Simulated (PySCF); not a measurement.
# Energy of I along an even scaling of the cell

System: I (I4/mmm, 1 atom in the cell).
Method: Kohn-Sham DFT of a periodic cell in Gaussian orbitals, PBE, DZVP-MOLOPT-SR/GTH-PBE, no spin polarisation (PySCF 2.14.0).

The 7 runs differ only in the geometry, by an even scaling of the cell at fixed fractional positions. The structure derives from a Materials Project entry.

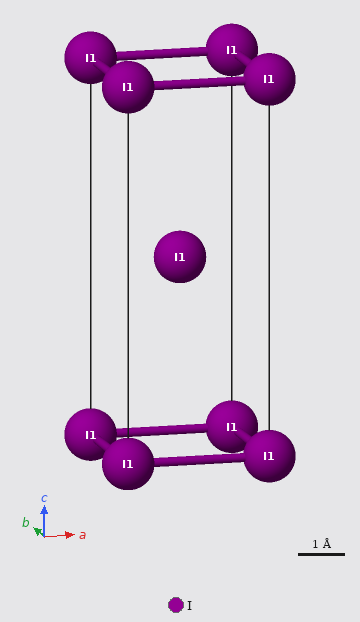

Figure 1. The structure of run 4 (ball-and-stick view of the cell 2 times as large as that of the calculation, set on its symmetry axes, seen slightly off an axis; atoms are numbered from 1 in the order of the input).

### Input of run 4
```python
import json
import numpy as np
from pyscf.pbc import gto, scf, dft, df

cell = gto.Cell()
cell.a = '''
 -1.6174560000    1.6174560000    4.2648080000
  1.6174560000   -1.6174560000    4.2648080000
  1.6174560000    1.6174560000   -4.2648080000'''
cell.atom = '''
I    0.0000000000    0.0000000000    0.0000000000'''
cell.unit = 'A'
cell.basis = 'DZVP-MOLOPT-SR-GTH-q7'
cell.pseudo = 'GTH-PBE-q7'
cell.ke_cutoff = 50  # hartree
cell.exp_to_discard = 0.02
cell.precision = 1e-08
cell.space_group_symmetry = True
cell.symmorphic = False
cell.max_memory = 2940  # MB
cell.verbose = 4
cell.build()

res = {}
kpts = cell.make_kpts([12, 12, 12], space_group_symmetry=True, time_reversal_symmetry=True)
cell.space_group_symmetry = False  # the mesh holds the operations; no search on the supercells of the integral code
mf = dft.KRKS(cell, kpts, xc='pbe')
mf = mf.multigrid_numint()
mf = mf.smearing(sigma=0.00183747, method='fermi')  # hartree
mf.conv_tol = 1e-07
mf.max_cycle = 60

mf.kernel()
res.update(converged=bool(mf.converged), e_tot=mf.e_tot, nelec=cell.nelectron, nao=cell.nao, mesh=list(map(int, cell.mesh)), a=cell.lattice_vectors().tolist(), coords=cell.atom_coords().tolist(),
           mo_energy=[np.real(x).tolist() for x in mf.mo_energy], mo_occ=[np.real(x).tolist() for x in mf.mo_occ])
res.update(e_free=mf.e_free, e_zero=mf.e_zero)
res.update(kpts=kpts.kpts_scaled_ibz.tolist(), weights=kpts.weights_ibz.tolist())
res['parts'] = {k: float(np.real(v)) for k, v in mf.scf_summary.items() if np.isscalar(v)}
json.dump(res, open('results.json', 'w'))
if not mf.converged:
    raise SystemExit('SCF not converged')

print('levels (eV)')
for i, kp in enumerate(res['kpts'][:40]):
    print('k %7.4f %7.4f %7.4f  ' % tuple(kp), ' '.join('%.3f' % (x * 27.211386) for x in res['mo_energy'][i][:9]))

mf = mf.to_khf()  # unfold to the whole mesh
kpts = mf.kpts
# Mulliken populations
dm, s = np.asarray(mf.make_rdm1()), np.asarray(mf.get_ovlp())
sites = cell.aoslice_by_atom()[:, 2:]
tot = np.einsum('kij,kji->i', dm, s).real / len(kpts)
res['mulliken'] = [cell.atom_charge(i) - tot[a0:a1].sum() for i, (a0, a1) in enumerate(sites)]
print('Mulliken charges', np.round(res['mulliken'], 5))

# density of states, Gaussians of 0.15 eV
e = np.asarray(mf.mo_energy).real.reshape(1, -1) * 27.211386
ef = mf.get_fermi()
ef = np.max(ef) * 27.211386
x = np.arange(-15, 10.01, 0.1) + round(ef, 1)
dos = np.exp(-((x[:, None, None] - e) / 0.15) ** 2 / 2).sum(-1).T / (0.15 * np.sqrt(2 * np.pi) * len(kpts)) * 2
res.update(dos_e=x.tolist(), dos=dos.tolist())
for a, b in zip(x[::5], dos.T[::5]):
    print('%8.2f' % a, ' '.join('%9.4f' % y for y in b))

# density on a uniform mesh
grids = dft.gen_grid.UniformGrids(cell)
grids.mesh = [27, 27, 27]
grids.build()
ni = dft.numint.KNumInt()
rho = [ni.get_rho(cell, x, grids, kpts) for x in [dm]]
np.save('rho.npy', np.reshape(rho, (-1, *grids.mesh)))
res['done'] = True
json.dump(res, open('results.json', 'w'))
```

Command:
```bash
OMP_NUM_THREADS=2 python -u run.py > log
```

Lattice vectors (Å) and fractional positions of run 4:
```
  -1.617456    1.617456    4.264808
   1.617456   -1.617456    4.264808
   1.617456    1.617456   -4.264808
I   0.000000  0.000000  0.000000
```

Run 5 has the same physical settings and fractional positions; its lattice vectors (Å) are:
```
  -1.628168    1.628168    4.293053
   1.628168   -1.628168    4.293053
   1.628168    1.628168   -4.293053
```

### Results, with one run withheld

| run | volume per atom (Å³) | free energy per atom, from the lowest run given (meV) |
| --- | --- | --- |
| 1 | 41.952 | 32.41 |
| 2 | 42.845 | 19.35 |
| 3 | 43.737 | 9.98 |
| 4 | 44.630 | 3.87 |
| 5 | 45.522 | ? |
| 6 | 46.415 | 0.00 |
| 7 | 47.308 | 1.60 |

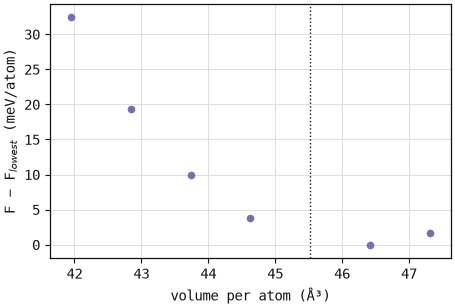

Figure 2. Free energy per atom of the runs given; the dotted line marks run 5.

What should run 5 give?

A cubic polynomial in V^(−2/3) (the Birch–Murnaghan form), fitted to the 6 runs given, misses them by under 0.01 meV per atom. With x = V^(−2/3) − 0.07973 Å⁻², it reads F = 5.0428 + 4957.3 x + 1.2239e+06 x² + 9.8975e+06 x³ (meV per atom). At run 5 it gives 0.66 meV per atom, and the run itself gives 0.66. The fit has its minimum at 46.213 Å³ per atom, where V d²F/dV² gives 21.6 GPa. Cell shape and fractional positions are held, so this is the stiffness under even scaling; the relaxed bulk modulus wasn't computed and can be far lower in a crystal of layers, chains or molecules like this one.

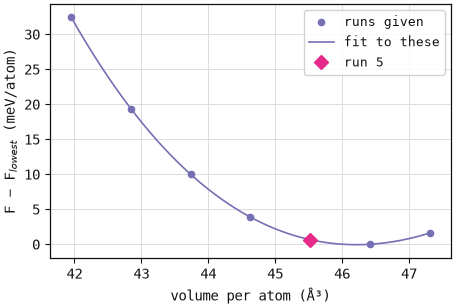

Figure 3. The fit and the withheld run.

### Output, shortened to warnings, some set-up lines, iterations and results (run 5)
```
k-points in IBZ                         weights
[...]
cycle= 1 E= -11.4617729859971  delta_E= 0.0142  |g|= 0.395  |ddm|= 20.1
cycle= 2 E= -11.4629144298125  delta_E= -0.00114  |g|= 0.117  |ddm|=  2.4
cycle= 3 E= -11.4630406116153  delta_E= -0.000126  |g|= 0.00487  |ddm|= 0.657
cycle= 4 E= -11.4630409870785  delta_E= -3.75e-07  |g|= 1.56e-05  |ddm|= 0.0266
cycle= 5 E= -11.4630409869572  delta_E= 1.21e-10  |g|= 9.24e-07  |ddm|= 0.000111
    sigma = 0.00183747  Optimized mu = 0.101864701367  entropy = 0.0456998464487
nelec by numeric integration = 7.000000000000008
    Total E(T) = -11.4630409869798  Free energy = -11.4631249590767  E0 = -11.4630829730282
Extra cycle  E= -11.4630409869798  delta_E= -2.26e-11  |g|= 3.39e-07  |ddm|= 7.71e-06
converged SCF energy = -11.4630409869798
levels (eV)
k  0.0000  0.0000  0.0000   -10.720 0.712 3.617 3.617 10.729 11.312 18.011 18.011 20.796
k  0.5000  0.0000  0.5000   -9.409 -2.174 1.280 4.469 10.405 13.227 14.679 16.054 18.780
k  0.5000  0.5000 -0.0000   -8.143 -1.058 -0.909 2.382 8.356 11.683 13.565 18.106 19.566
k  0.5000  0.5000  0.5000   -10.607 -0.633 3.520 3.520 10.544 12.547 13.180 18.960 18.960
k  0.5833 -0.0000  0.4167   -9.527 -1.874 1.227 4.401 10.698 13.086 14.224 16.280 18.707
k  0.5833  0.4167  0.0000   -8.377 -0.847 -0.726 2.274 8.975 11.979 13.629 16.407 20.358
k  0.5833  0.4167  0.5000   -10.480 -0.485 2.908 2.948 11.580 12.340 12.795 18.252 18.470
k  0.5833  0.4167  0.5833   -10.358 -0.341 1.521 3.721 11.638 12.084 13.668 18.227 18.585
k  0.5833  0.5000  0.5000   -10.546 -0.541 2.874 3.574 11.029 12.317 13.045 18.617 18.976
k  0.5833  0.5833  0.4167   -10.615 -0.561 3.526 3.526 10.557 12.089 13.656 18.830 18.830
k  0.6667 -0.0000  0.3333   -9.818 -1.041 1.097 4.226 11.301 12.856 13.428 16.956 17.897
k  0.6667  0.3333 -0.0000   -8.952 -0.246 -0.181 1.969 10.458 12.856 13.950 14.725 19.788
k  0.6667  0.3333  0.5000   -10.107 -0.053 1.707 1.797 11.842 13.434 13.921 16.772 17.251
k  0.6667  0.3333  0.5833   -10.013 0.074 0.170 3.323 11.491 12.545 15.091 16.935 17.430
k  0.6667  0.3333  0.6667   -9.759 -1.086 0.433 4.183 10.783 12.452 16.180 16.779 17.680
k  0.6667  0.4167  0.5000   -10.296 -0.251 1.582 3.089 11.977 12.256 13.625 17.340 17.932
k  0.6667  0.4167  0.5833   -10.079 0.005 0.124 3.942 11.463 12.056 15.168 17.497 17.829
k  0.6667  0.5000  0.4167   -10.488 -0.414 2.915 2.955 11.592 12.047 12.967 17.962 18.328
k  0.6667  0.5000  0.5000   -10.366 -0.273 1.530 3.727 11.591 11.992 13.747 17.440 18.897
k  0.6667  0.5833  0.4167   -10.561 -0.401 2.888 3.586 11.045 11.815 13.435 18.104 18.740
k  0.6667  0.6667  0.3333   -10.636 -0.354 3.544 3.544 10.590 11.477 14.389 18.548 18.548
k  0.6667  0.6667  0.6667   -8.914 -0.292 -0.218 1.557 10.665 11.545 13.941 17.277 19.173
k  0.7500 -0.0000  0.2500   -10.161 0.168 0.954 4.006 11.285 12.452 13.892 16.266 18.015
k  0.7500 -0.0000  0.6667   -8.638 -1.064 0.005 1.832 9.901 11.298 13.886 17.480 19.349
k  0.7500  0.2500  0.0000   -9.626 0.682 0.698 1.543 11.106 14.247 14.604 14.868 17.127
k  0.7500  0.2500  0.5000   -9.544 0.556 0.614 0.673 11.312 12.981 15.823 16.546 16.620
[...]
```

Notes: The cell holds an odd number of electrons but the run has no spin polarisation, so it comes out as a metal.

Cost: 7 timed runs behind this needed 5.9 to 6.5 min of wall time each (median 6.3 min), on 2 threads of Intel Xeon at 2.5 GHz (Skylake/Cascade Lake). The hosts were shared, so the times are rough.
